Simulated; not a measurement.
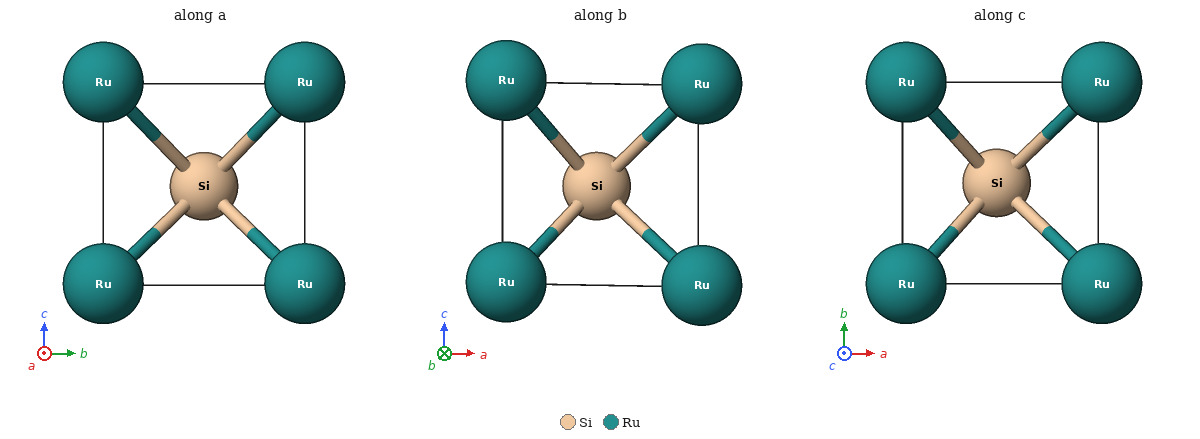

The image is a ball-and-stick drawing of a crystal, viewed along the a axis, along the b axis and along the c axis. The parallelepiped is the conventional unit cell.

Lattice: a = 2.894 Å, b = 2.981 Å, c = 2.983 Å, α = 90.00°, β = 91.01°, γ = 90.00°.

Sticks mark Ru–Si up to 3.09 Å (cut-off distances).

The composition is SiRu.

Question: State the space group and its number.

Answer: Pm (No. 6), with Si on 1b and Ru on 1a.

Question: Describe the coordination of Si.

Answer: Each Si has eight Ru in a distorted cubic arrangement at about 2.5 to 2.6 Å.

Question: Is the bonded network molecular, chain-like, layered or three-dimensional?

Answer: The bonds build a three-dimensional framework.

The structure was taken from a structure listed in the Materials Project. The cell was then strained or its atoms displaced on purpose. It went into a calculation with the program.

Timing: the PBE single point behind this (2 atoms in its input) took 42 s of wall time on one thread (processor not recorded). Command: `dft run input.yaml --threads 1 --pin off --max-ram 1331MiB --backend cpu --events-out ev --progress --plain --runs-dir out`. The program was a development build.
